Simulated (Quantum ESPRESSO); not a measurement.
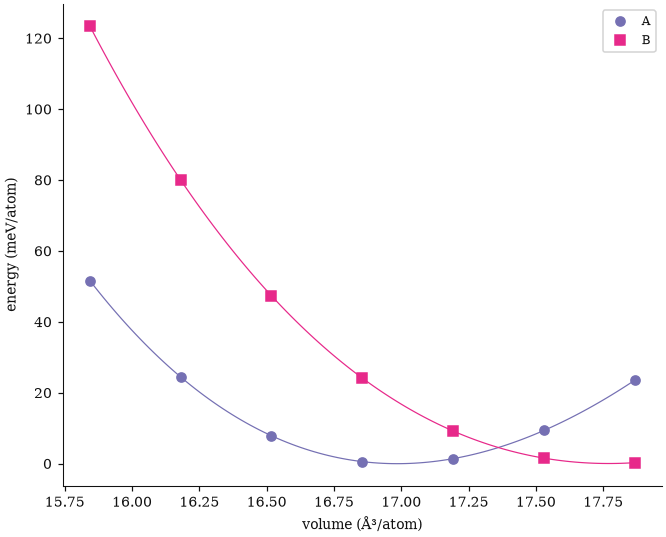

The figure compares two calculations of the energy against volume, each curve from its own zero. The first is for Au, space group Fm-3m (No. 225).

The cell holds 1 atom.

How it was computed, with Quantum ESPRESSO 7.5: plane-wave DFT, no spin polarisation; energies at scaled volumes of the given cell, shape and fractions fixed, counted from the fit's minimum, third-order Birch-Murnaghan fit. Level: TASK.

k mesh 11×11×11; occupations Fermi–Dirac; smearing width 0.05 eV; potentials SG15 PBE 1.2; wave cutoff 952.4 eV; density cutoff 3810 eV.

In the second, the level changes from TASK to vdW-DF-cx0. The second calculation uses k mesh 4×4×4.

Which of A and B is the second calculation, and what did the change do?

Answer. A. The equilibrium volume falls from 17.77 to 16.98 Å³/atom (−4.4 %) and the bulk modulus rises from 145 to 184 GPa (+27 %).

For TASK, limits of the calculation: potentials made for another functional; spin-orbit coupling left out, heavy elements.

For vdW-DF-cx0, limits of the calculation: coarse k mesh; coarse mesh for exact exchange; the fit and the printed pressures may not fully agree, or the minimum may lie near the end of the range; potentials made for another functional; spin-orbit coupling left out, heavy elements.

V0 and the bulk modulus come from third-order Birch–Murnaghan fits.

Wall-clock times: vdW-DF-cx0 single point (6 runs), 47 to 59 s each on 2 MPI ranks; TASK single point (7 runs), 40 to 49 s each on one thread; TASK equation of state, 5.4 min on one thread; vdW-DF-cx0 equation of state, 5.7 min on 2 MPI ranks. They ran on Arm Neoverse V1. Launch command of the longest: `OMP_NUM_THREADS=1 mpirun -n 2 pw.x -in pw.in > pw.out`. This isn't a like-for-like benchmark. The hosts were shared, so the times are rough.
